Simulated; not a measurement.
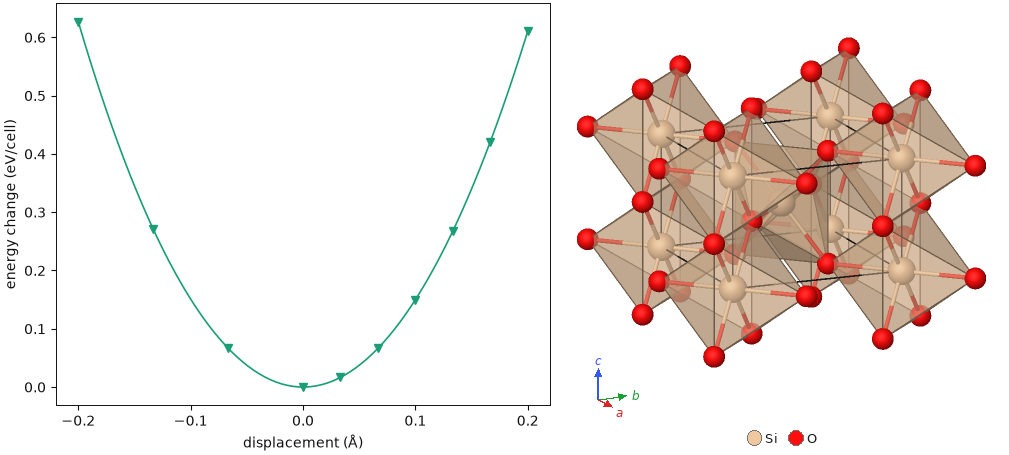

The figure shows the energy change against displacement for SiO₂, space group P4_2/mnm (No. 136). The cell is drawn beside the plot.

Structure:
```yaml
crystal:
  lattice:
    - [4.23612, 0.00000, 0.00000]
    - [0.00000, 4.23612, 0.00000]
    - [0.00000, 0.00000, 2.69048]
  atoms:
    - { symbol: Si, position: [0.50000, 0.50000, 0.50000] }
    - { symbol: Si, position: [0.00000, 0.00000, 0.00000] }
    - { symbol: O, position: [0.69302, 0.69302, 0.00000] }
    - { symbol: O, position: [0.19302, 0.80698, 0.50000] }
    - { symbol: O, position: [0.30698, 0.30698, 0.00000] }
    - { symbol: O, position: [0.80698, 0.19302, 0.50000] }
```

How it was computed, with an electronic-structure code: one atom of a crystal moved along a line, all else fixed, by plane-wave density functional theory with PAW datasets, free energies less that of the undisturbed cell; scalar-relativistic. Level: PBE, no spin polarisation.

wave cutoff 420 eV; k mesh 6×6×8; occupations Gaussian; smearing width 0.05 eV; k shift (0, 0, 0) (mesh steps); start relaxed; moved atom 3; direction (−0.7071, −0.7071, 0) (Cartesian unit vector).

Question: Is the starting structure at a minimum along this coordinate?

Answer: Yes: the energy rises on both sides of the starting structure, which is therefore a minimum along this path.

Question: What does the calculation give for the harmonic force constant k (E = k x²/2 near the start)?

Answer: 29.8 eV/Å².

Run times: 10 of the runs behind this (PBE single point; inputs of 6 atoms) took 10 to 25 s of wall time each (median 19 s), on one thread of AMD EPYC 7571. Launch command: `dft run input.yaml --threads 1 --pin off --max-ram 2560MiB --backend cpu --events-out ev --progress --plain --runs-dir out`. The hosts were shared, so the times are rough. The program was a development build.
